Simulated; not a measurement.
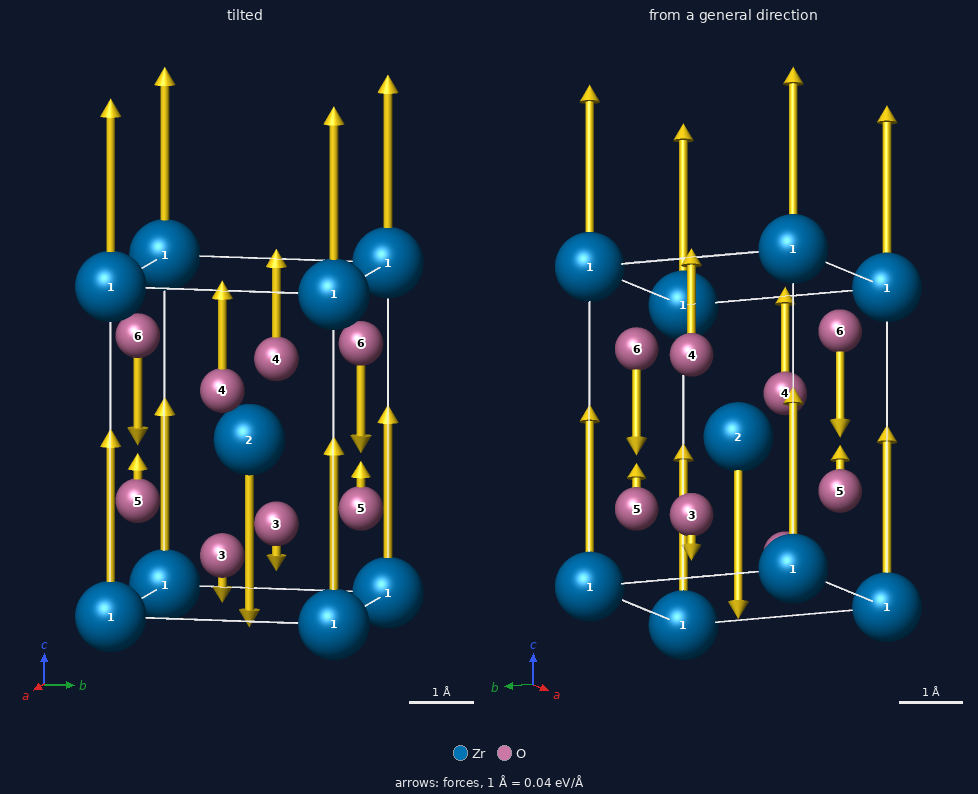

Shown here is a spheres-only view of the crystal, taken slightly off an axis and from a general direction. The box is the simulation cell; atoms on or close to its faces, edges and corners are drawn wherever they repeat. The arrows are the computed forces on the atoms.

System: ZrO2. Method used: unnamed code, DFT r2SCAN, scalar-relativistic, plane waves, PAW. It ran with plane waves up to 500 eV, k-mesh 6×6×6, Gaussian smearing of 0.05 eV, no spin polarisation.

Question: Do the forces show a relaxed structure?

Answer: No. The atoms still feel forces of up to about 0.098 eV/Å, above a usual threshold of 0.01 to 0.03 eV/Å.

Question: Which atom is furthest from force balance?

Answer: Zr1 and Zr2, about 0.098 eV/Å.

The structure comes from a structure as deposited in the Crystallography Open Database. The cell was then strained or its atoms displaced on purpose. It was the input of a calculation with the program.

The r2SCAN single point behind this (6 atoms in its input) took 50 s on one thread of Intel Xeon at 2.5 GHz (Skylake/Cascade Lake), with a peak memory of 0.54 GiB. The host was shared, and the program was a development build.
